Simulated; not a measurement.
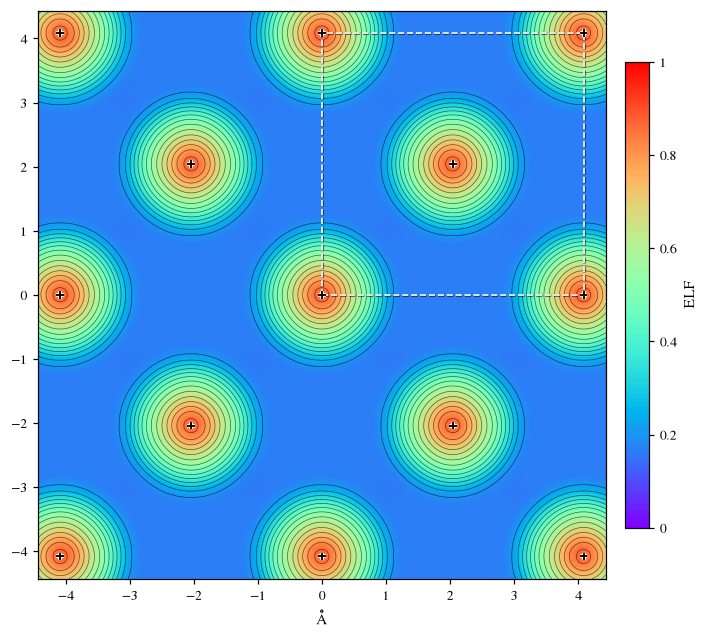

The ELF on a plane through atoms (crosses mark nuclei in the plane).

Level of theory: Kohn-Sham DFT of a periodic cell, PBE, built-in PAW.

Candidates:
A. CaGe2, a = 4.03 Å, b = 4.03 Å, c = 15.95 Å, α = 90.00°, β = 90.00°, γ = 120.00°. Space group R-3m; a cell that goes back to a database of computed crystals (as listed there, or changed since), not necessarily the ambient phase.
B. Ag, a = 4.09 Å, b = 4.09 Å, c = 4.09 Å, α = 90.00°, β = 90.00°, γ = 90.00°. Space group Fm-3m; computed pressure about 4 GPa in this cell.
C. LiCl, a = 5.13 Å, b = 5.13 Å, c = 5.13 Å, α = 90.00°, β = 90.00°, γ = 90.00°. Space group Fm-3m.

Which system is this?

Candidate B: Ag on the (100) plane of the conventional cell, which holds Ag. Ag–Ag (2.89 Å): the ELF is about 0.15 at the midpoint (no localised pair shows between them).

Wall times: PBE band structure (2 atoms), 1.7 s on 2 threads of Arm Neoverse N1; PBE single point (2 runs), 0.7 to 4.3 s each on 2 threads of Arm Neoverse V1. Each time covers all that its run computed. The hosts were shared with other jobs. The program was a development build.
